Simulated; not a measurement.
# A series of single points on CsPbBr$_{3}$

System: CsPbBr$_{3}$ (P4/mmm, 5 atoms in the cell).
Method: DFT LDA, scalar-relativistic, plane waves, PAW, no spin polarisation.

The 7 runs differ only in the geometry, by a strain of the cell at fixed fractional positions. Against run 4, the strain is εyy = η. The structure derives from an entry of the Crystallography Open Database.

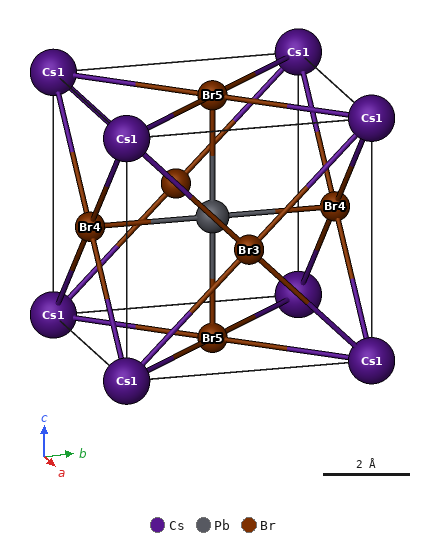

Figure 1. The structure of run 4 (ball-and-stick view of the cell of the calculation, seen slightly off an axis; atoms are numbered from 1 in the order of the input).

### Input of run 4
```yaml
crystal:
  lattice:
    - [5.87, 0.0, 0.0]
    - [0.0, 5.95805, 0.0]
    - [0.0, 0.0, 5.87]
  atoms:
    - { symbol: Cs, position: [0.0, 0.0, 0.0] }
    - { symbol: Pb, position: [0.5, 0.5, 0.5] }
    - { symbol: Br, position: [0.0, 0.5, 0.5] }
    - { symbol: Br, position: [0.5, 0.0, 0.5] }
    - { symbol: Br, position: [0.5, 0.5, 0.0] }
basis:
  ecutwfc: 420
kpoints:
  mp_grid: { grid: [6, 6, 6] }
hamiltonian:
  xc: lda
scf:
  occupations: { method: gaussian, width: 0.05 }
output:
  forces: true
  stress: true
  eigenvalues: true
```

Run 3 differs from it as follows:
```diff
-    - [0.0, 5.95805, 0.0]
+    - [0.0, 5.6939, 0.0]
```

### Results, with one run withheld

| run | strain parameter η (%) | free energy per atom, from the lowest run given (meV) | pressure (GPa) | gap on the mesh (eV) |
| --- | --- | --- | --- | --- |
| 1 | −7.3892 | 9.26 | 0.52 | 0.88 |
| 2 | −5.9113 | 0.00 | 0.00 | 1.04 |
| 3 | −4.4335 | ? | ? | ? |
| 4 | 0.0000 | 3.65 | −1.43 | 1.38 |
| 5 | 1.4778 | 11.62 | −1.66 | 1.36 |
| 6 | 2.9557 | 21.44 | −1.84 | 1.35 |
| 7 | 4.4335 | 32.76 | −2.00 | 1.34 |

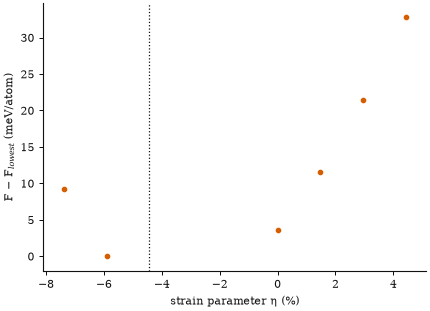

Figure 2. Free energy per atom of the runs given; the dotted line marks run 3.

Fit the runs given and predict run 3.

A cubic polynomial in the coordinate, fitted to the 6 runs given, misses them by at most 0.12 meV per atom. With x = η + 0.7389, it reads F = 0.32689 + 3.9185 x + 0.60018 x² − 0.028582 x³ (meV per atom). At run 3 it gives −4.52 meV per atom, and the run itself gives −4.48. The fit has its minimum at η = −3.4704 %. The gap on the mesh lies between 0.88 eV (run 1) and 1.38 eV (run 4); run 3 has 1.17 eV. These are gaps of this functional on this mesh, which can miss the band edges; they aren't the measured gap.

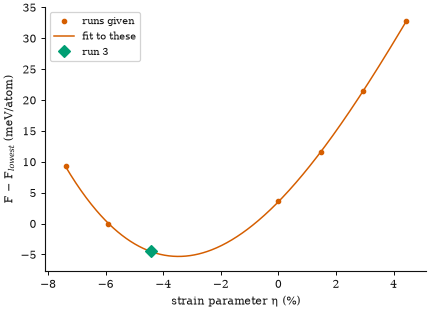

Figure 3. The fit and the withheld run.

### Output, shortened to warnings, some set-up lines, iterations and results (run 3)
```
Basis set: ecut = 420 eV, 3823 PW (Γ)
Symmetry: 16 space group operations
k-points: 40 of 216
Initial density: superposition of atomic densities (neutral atoms: chi_scale 0, normalization atom), corrected by the library's trained network
[...]
SCF iter   1: F=—  HF=-25194.932666 eV  |F-HF|=—  |Δ(HF+E_count)|=         —  Δρ=3.75e-3  dr2=1.96e-2  ethr=1.77e-3  ⟨swp⟩=7.8  Hψ=5885  notcnv=0
SCF iter   2: F=—  HF=-25194.928493 eV  |F-HF|=—  |Δ(HF+E_count)|=   4.17e-3  Δρ=1.96e-3  dr2=5.55e-3  ethr=4.45e-5  ⟨swp⟩=2.4  Hψ=2273  notcnv=0  defer=3
SCF iter   3: F=—  HF=-25194.927216 eV  |F-HF|=—  |Δ(HF+E_count)|=   1.28e-3  Δρ=1.97e-4  dr2=9.54e-5  ethr=1.26e-5  ⟨swp⟩=2.0  Hψ=1862  notcnv=0  defer=3
SCF iter   4: F=—  HF=-25194.927232 eV  |F-HF|=—  |Δ(HF+E_count)|=   1.69e-5  Δρ=4.41e-5  dr2=5.78e-6  ethr=2.17e-7  ⟨swp⟩=2.7  Hψ=1932  notcnv=0  defer=3
SCF iter   5: F=—  HF=-25194.927234 eV  |F-HF|=—  |Δ(HF+E_count)|=   1.43e-6  Δρ=1.52e-5  dr2=8.11e-7  ethr=1.31e-8  ⟨swp⟩=2.0  Hψ=1879  notcnv=0  defer=3
SCF iter   6: F=-25194.927234 eV  HF=-25194.927234 eV  |F-HF|=9.43e-9  |Δ(HF+E_count)|=   5.43e-8  Δρ=3.40e-6  dr2=4.41e-8  ethr=2.27e-10  ⟨swp⟩=9.2  Hψ=6262  notcnv=0
SCF 1 converged in 6 iterations: F = -25194.927234 eV  dr2 = 4.41e-8
SCF converged after 6 iterations
Free energy (F): -25194.927234 eV
Harris-Foulkes:  -25194.927234 eV  (|F-HF|=9.43e-9)
Internal energy: -25194.927234 eV  (E = F + TS)
E sigma→0 (E₀):  -25194.927234 eV
Fermi energy:    4.515047 eV
--- Per-component energies (eV) ---
  E_band       = -242.192540
  E_kinetic    = 832.251314
  E_local      = -2637.322264  (includes V_loc(G=0)·N_el)
  E_nonlocal   = 602.261067
  E_hartree    = 964.105690
  E_xc         = -1176.611348
  E_vxc        = -575.795569  (∫ρ·V_xc dr)
  E_paw        = -21485.083039  (= ΣΔE_a)
  E_vpaw       = -391.800401  (= ΣTr[D̂ρ^β])
  E_aug_tail   = 0.000044  (compensation charges beyond the density's cutoff)
  E_ewald      = -2295.341074
  E_core_change = 0.812377  (= ΣΔE_core)
  E_smearing   = -0.000000  (= −TS)
  E_closure    = 0.000000  (closes the sum)
  Σ components = -25194.927234   (vs F -25194.927234, Δ=0.00e0)
--- Forces (eV/Å), atoms counted from 1 ---
  atom   1  Cs    -0.00000000     0.00000000     0.00000000
  atom   2  Pb    -0.00000000    -0.00000000     0.00000000
  atom   3  Br     0.00000000     0.00000000    -0.00000000
  atom   4  Br     0.00000000    -0.00000000    -0.00000000
  atom   5  Br    -0.00000000    -0.00000000     0.00000000
  max |Σ_I F_I| component: 5.28e-29 eV/Å
--- Stress (GPa, compression-positive) ---
       -0.988583       0.000000      -0.000000
        0.000000       0.619629       0.000000
       -0.000000       0.000000      -0.988583
  P = ⅓ Tr σ = -0.4525 GPa (-4.525 kbar)
```

Notes: Spin–orbit coupling is left out, which matters for Pb.

Time and hardware: 7 timed runs behind this (LDA single point; inputs of 5 atoms) took 10 to 11 s of wall time each (median 11 s), on one thread (processor not recorded). The program was a development build.
